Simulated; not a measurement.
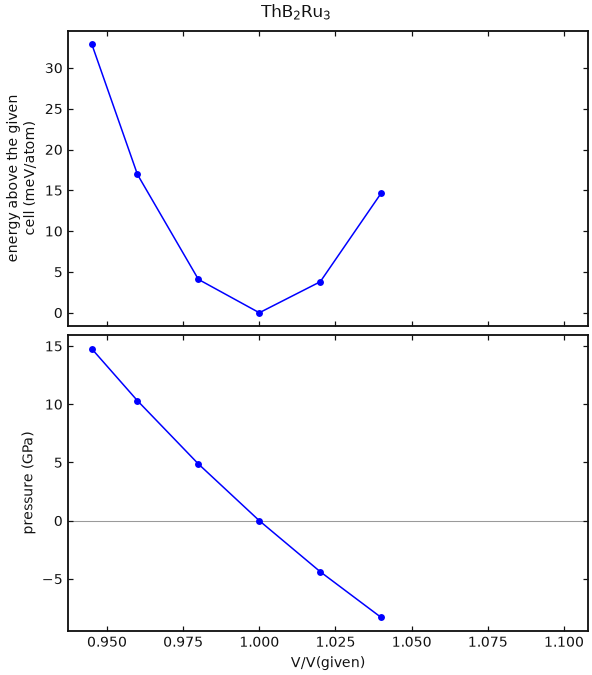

The plot gives the computed energy above the given cell and pressure against V/V(given) for ThB₂Ru₃, space group P6/mmm (No. 191).

Starting cell:
```
Th B Ru
1.0
     5.54528    0.00000    0.00000
    -2.77264    4.80236    0.00000
     0.00000    0.00000    3.07412
Th B Ru
1 2 3
Cartesian
  0.0000 0.0000 0.0000
  0.0000 3.2016 0.0000
  2.7726 1.6008 0.0000
  2.7726 0.0000 1.5371
  1.3863 2.4012 1.5371
  -1.3863 2.4012 1.5371
```

How it was computed, with an electronic-structure code: plane-wave density functional theory, PAW datasets, Gaussian smearing 0.05 eV: equation of state, the given cell scaled in volume with shape and atoms relaxed at each volume (as far as symmetry leaves them free); third-order Birch-Murnaghan fit. Level: PBE, no spin polarisation.

PAW set soft_2; wave cutoff 420 eV; k mesh 6×6×10; symmetry use detected.

V(given) is 13.64 Å³/atom.

The points at V/V(given) 1.070 and 1.100 are left out of the plot. What values does the calculation give there?

| V/V(given) | energy above the given cell (meV/atom) | pressure (GPa) |
| --- | --- | --- |
| 1.070 | 42.67 | −13.5 |
| 1.100 | 82.84 | −17.9 |

Wall times with 6 atoms in the input, where recorded: PBE fixed-volume relaxation (7 runs), 5.2 to 8.6 s each; PBE single point, 23 s. They ran on 4 threads of Arm Neoverse V1. The times give a sense of scale, and aren't a controlled comparison. The hosts were shared, and the program was a development build.
